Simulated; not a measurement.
**Single-point calculation, with input and output: Ag$_{2}$O**

System: Ag$_{2}$O (P-3m1, 3 atoms in the cell).
Method: DFT, PBE, plane waves, PAW.

The structure derives from an entry of the Crystallography Open Database. Figures and captions count atoms from 1; the log counts them from 0 in places.

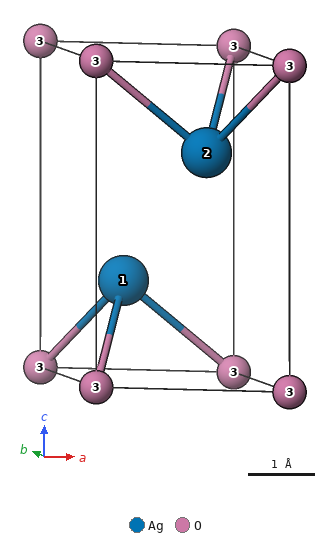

**Figure 1.** The input geometry (ball-and-stick view of the cell of the calculation, seen slightly off an axis; atoms are numbered from 1 in the order of the input). An atom can appear more than once, as a periodic image. Near neighbours in the periodic cell (some may lie outside the picture): Ag has 3 O at 2.29 Å; O has 6 Ag at 2.29 Å.

## Input
```yaml
crystal:
  lattice:
    - [3.046991567907, -2.863247645073e-11, -6.725589149537e-33]
    - [-1.523495783929, 2.638772102939, -6.791242343601e-33]
    - [-1.081742714086e-32, -1.885826574476e-32, 5.022439199767]
  atoms:
    - { symbol: Ag, position: [0.3333333333333, 0.6666666666667, 0.2914125166624] }
    - { symbol: Ag, position: [0.6666666666667, 0.3333333333333, 0.7085874833376] }
    - { symbol: O, position: [-7.127985863715e-35, 1.447833652964e-34, 1.163942755419e-34] }
basis:
  ecutwfc: "400 K"
  ecutrho_ratio: 4
kpoints:
  mp_grid: { grid: [8, 8, 6] }
hamiltonian:
  xc: pbe
scf:
  occupations: { method: gaussian, width: 0.05 }
  max_iter: 50
output:
  forces: true
  stress: true
```

Hardware: 4 threads of Arm Neoverse V2, 24 GiB of memory available, shared host.

Command:
```bash
dft run input.yaml --threads 4 --pin off --max-ram 8192MiB --backend cpu --events-out ev --progress --plain --runs-dir out
```

## What the program printed
```
Error: inconsistent input (basis.ecutwfc, kpoints): the smallest per-k basis holds n_pw = 0 plane waves (k-point 1, counted from 0 among those solved) but the deck needs at least 23 band(s) per channel, and no run solves more bands than the smallest per-k basis has plane waves; raise basis.ecutwfc until the smallest per-k basis, which caps the automatic band count, holds at least 23 plane waves
```

## What the run reported

```csv
quantity,value
outcome,refused by the program
space group (tolerance 0.01 Å),P-3m1 (164)
```

## What went wrong

This input holds a deliberate fault: a cutoff in the wrong unit (`basis.ecutwfc`). The program refused the input: “inconsistent input (basis.ecutwfc, kpoints): the smallest per-k basis holds n_pw = 0 plane waves (k-point 1, counted from 0 among those solved) but the deck needs at least 23 band(s) per channel, and no run solves more bands than the smallest per-k basis has plane waves …”

Timing: the run behind this (3 atoms in its input) lasted 0.04 s of wall time on 4 threads of Arm Neoverse V2. The machine was shared, and the program was a development build.
